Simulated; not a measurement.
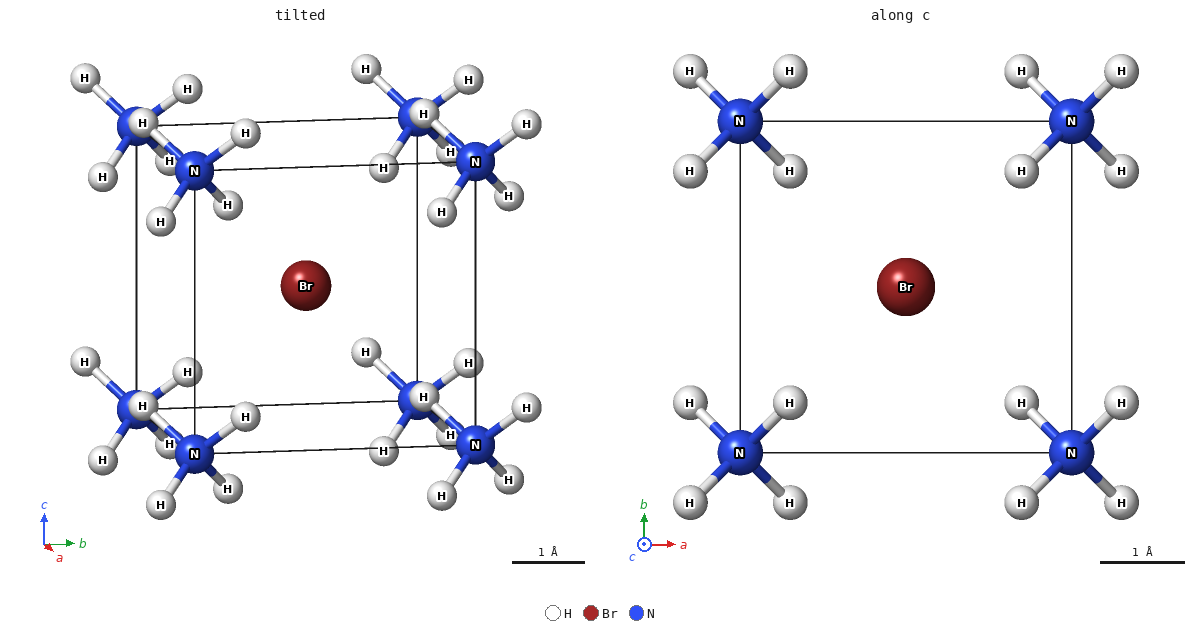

Shown here is a ball-and-stick view of the crystal, taken slightly off an axis and along the c axis. The parallelepiped is the conventional unit cell. Finite groups of bonded atoms are drawn whole.

H$_{4}$BrN, space group P-43m (No. 215), a = 3.99 Å, b = 3.99 Å, c = 3.99 Å, α = 90.00°, β = 90.00°, γ = 90.00°.

The numbers come from DFT, PBE-D3(BJ), plane waves, PAW, using a 420 eV plane-wave basis, the zone sampled with 6×6×6 points, Fermi-Dirac smearing of 0.02 eV, no spin polarisation.

Does it come out as a metal, or with a gap?

Answer. An insulator at this level, with a gap of 4.24 eV, indirect; the smallest direct gap is 4.30 eV.

It goes back to a structure as deposited in the Crystallography Open Database. Atoms and cell were optimised with DFT, PBE-D3(BJ), plane waves, PAW.

Run time: the PBE-D3(BJ) relaxation behind this (6 atoms in its input) needed 3.2 s of wall time on 2 threads of AMD EPYC 7R13 (Zen 3), with a peak memory of 0.54 GiB. The host was shared with other jobs. The program was a development build.
